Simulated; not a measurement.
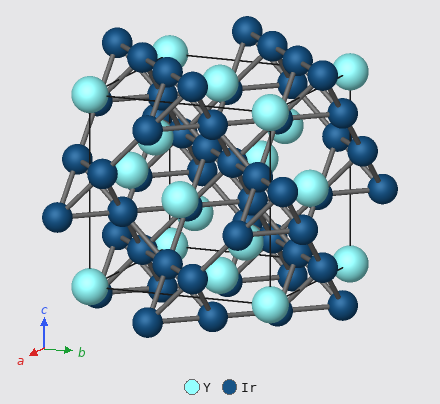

YIr2 (space group Fd-3m, No. 227). Coordinates: coordinates from a relaxation with the program, DFT PBE, scalar-relativistic, plane waves, PAW.

Bonds are taken as Ir–Ir below 3 Å; Y is left out of the net, as the electropositive filling of the structure; no other contact counts. The graph is simplified in the usual way: terminal and isolated atoms are pruned, two-connected atoms become edges.

> What kind of net remains, and which atoms are its nodes?

A uninodal 6-connected, three-periodic net: Ir is a 6-connected node.

> Which named net is it?

It is the crs net, known from the B net of the cubic Laves phase and of pyrochlore.

> Is the net interpenetrated?

It is a single net, without interpenetration.

> Give the point symbol of each node (shortest cycle at each angle).

Ir: 3^6.6^6.7^3.

> Give the first ten terms of the coordination sequence (nodes one, two, three … edges away).

Ir: 6, 18, 48, 78, 126, 182, 240, 330, 390, 522.

The simplified net, drawn on the atoms' positions. Nodes are coloured by element. Short stubs are edges that leave the cut-out.

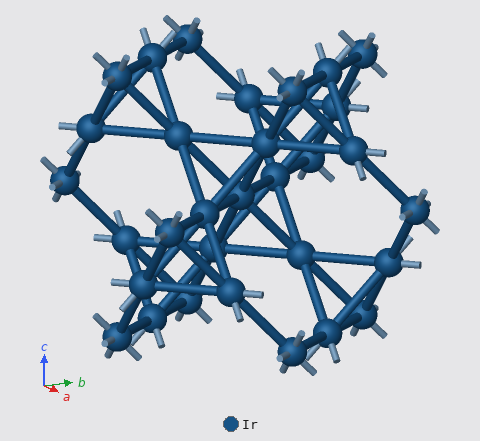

Timing: the PBE cell relaxation behind this (6 atoms in its input) took 80 s of wall time on one thread of Arm Neoverse V1, with a peak memory of 0.51 GiB. Command: `dft run input.yaml --threads 1 --pin off --max-ram 2560MiB --backend cpu --events-out ev --progress --plain --runs-dir out`. The host was shared, and the program was a development build.
